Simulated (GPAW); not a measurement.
```yaml
crystal:
  lattice:
    - [4.60000, 0.00000, 0.00000]
    - [0.00000, 4.60000, 0.00000]
    - [0.00000, 0.00000, 4.60000]
  atoms:
    - { symbol: Zr, position: [0.50000, 0.00000, 0.00000] }
    - { symbol: Zr, position: [0.00000, 0.50000, 0.00000] }
    - { symbol: Zr, position: [0.00000, 0.00000, 0.50000] }
    - { symbol: Zr, position: [0.50000, 0.50000, 0.50000] }
    - { symbol: N, position: [0.00000, 0.00000, 0.00000] }
    - { symbol: N, position: [0.50000, 0.50000, 0.00000] }
    - { symbol: N, position: [0.50000, 0.00000, 0.50000] }
    - { symbol: N, position: [0.00000, 0.50000, 0.50000] }
```

Space group Fm-3m; computed pressure about −3 GPa in this cell.

The calculation used Kohn-Sham DFT of a periodic cell, PBE, GPAW PAW data sets (gpaw-data 1.2.1) in GPAW 26.7.0.

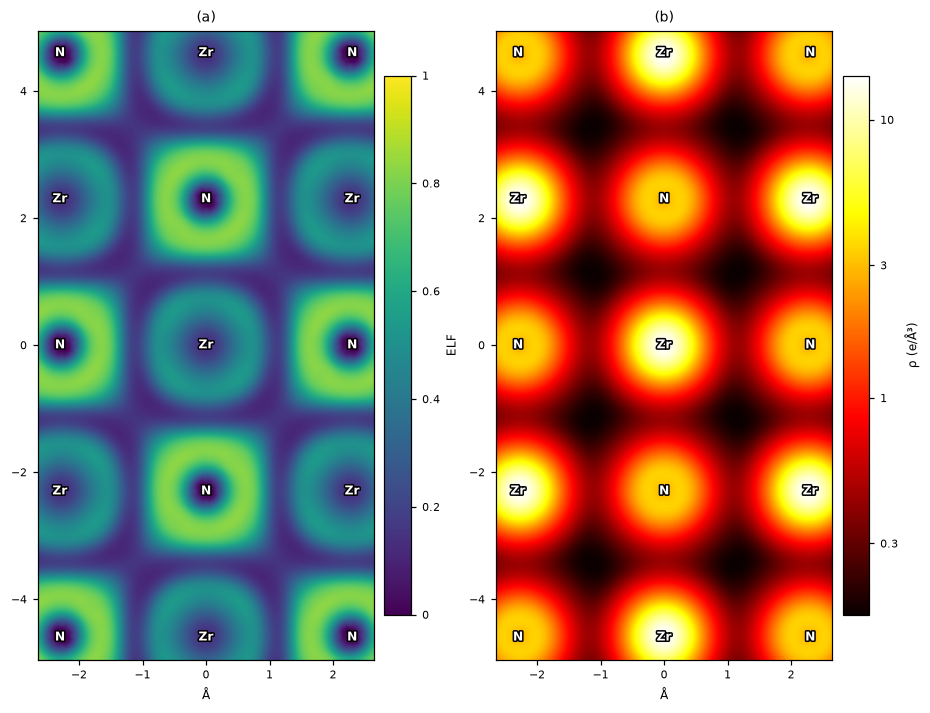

ZrN. (a) electron localisation function; (b) valence pseudo-density on the (100) plane of the conventional cell.

In a PAW calculation such maps are meaningful between the atoms, not at the nuclei.

### What does the map show?

- Atoms in the plane: Zr and N.
- Zr–N (2.30 Å): the density is about 0.44 e/Å³ at the midpoint; the ELF peaks at about 0.80 in the valence shell of N, 0.6 Å from its nucleus, and drops to about 0.20 between the two atoms (no localised pair shows between them).
- Between the atoms the lowest density in this plane is 0.17 e/Å³.
- The features right at Zr lie inside the PAW spheres, where the map follows smoothed inner orbitals and isn't to be read closely.

Cost: the PBE single point behind this (2 atoms in its input) took 27 s on one thread of Arm Neoverse V1. The host was shared, so the time is rough.
